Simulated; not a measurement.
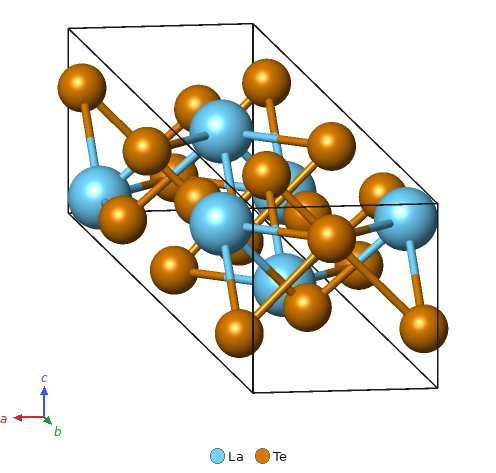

An orthographic ball-and-stick view of the structure, along [111]. Lines trace the edges of the conventional unit cell.

The cell measures a = 4.43 Å, b = 27.20 Å, c = 4.43 Å, α = 90.00°, β = 90.00°, γ = 90.00°.

The composition is LaTe3.

> What are the crystal system and the lattice centring?

Base-centred orthorhombic.

> What extended units do the bonds make?

The bonds build LaTe3 layers parallel to (010).

It goes back to a structure listed in the Materials Project. It was relaxed at fixed volume with DFT r2SCAN, scalar-relativistic, plane waves, PAW.

Timing: a run of the r2SCAN fixed-volume relaxation behind this (8 atoms in its input) took 3.4 min of wall time on 4 threads of Arm Neoverse V1, with a peak memory of 1.9 GiB. The host was shared, and the program was a development build.
